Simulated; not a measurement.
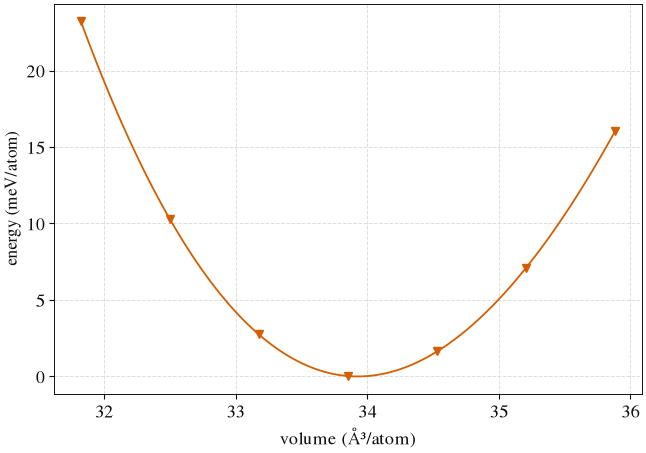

The picture above shows the energy against volume for BiTe, space group Fm-3m (No. 225).

Starting cell:
```
CELL_PARAMETERS angstrom
0.00000 3.23500 3.23500
3.23500 0.00000 3.23500
3.23500 3.23500 0.00000
ATOMIC_POSITIONS crystal
Bi 0.00000 0.00000 0.00000
Te 0.50000 0.50000 0.50000
```

How it was computed, with an electronic-structure code: plane-wave DFT, no spin polarisation; energies at scaled volumes of the given cell, shape and fractions fixed, counted from the fit's minimum, third-order Birch-Murnaghan fit. Level: r2SCAN.

```csv
setting,value
k mesh,7×7×7
occupations,Fermi–Dirac
smearing width,0.05 eV
potentials,built-in PAW
wave cutoff,500 eV
density cutoff,2000 eV
```

This calculation gives: equilibrium volume 33.93 Å³/atom and bulk modulus 50.6 GPa.

Now the level changes from r2SCAN to LDA. The second calculation uses wave cutoff 420.0 eV. How do these quantities change?

The equilibrium volume falls from 33.93 to 32.10 Å³/atom (−5.4 %) and the bulk modulus rises from 50.6 to 56.2 GPa (+11 %).

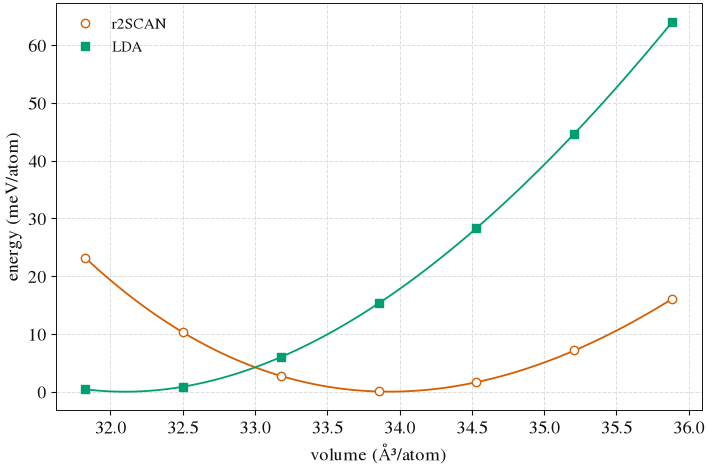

The two results together.

For both, limits of the calculation: spin-orbit coupling left out, heavy elements.

V0 and the bulk modulus come from third-order Birch–Murnaghan fits.

Wall time of the runs with 2 atoms in the input: LDA single point (7 runs), 0.57 to 0.85 s each; r2SCAN single point (7 runs), 1.3 to 1.7 s each; LDA equation of state, 5 s; r2SCAN equation of state, 10 s. They ran on 2 threads of Intel Xeon 6975P-C (Granite Rapids). This isn't a like-for-like benchmark. The hosts were shared, so the times are rough. The program was a development build.
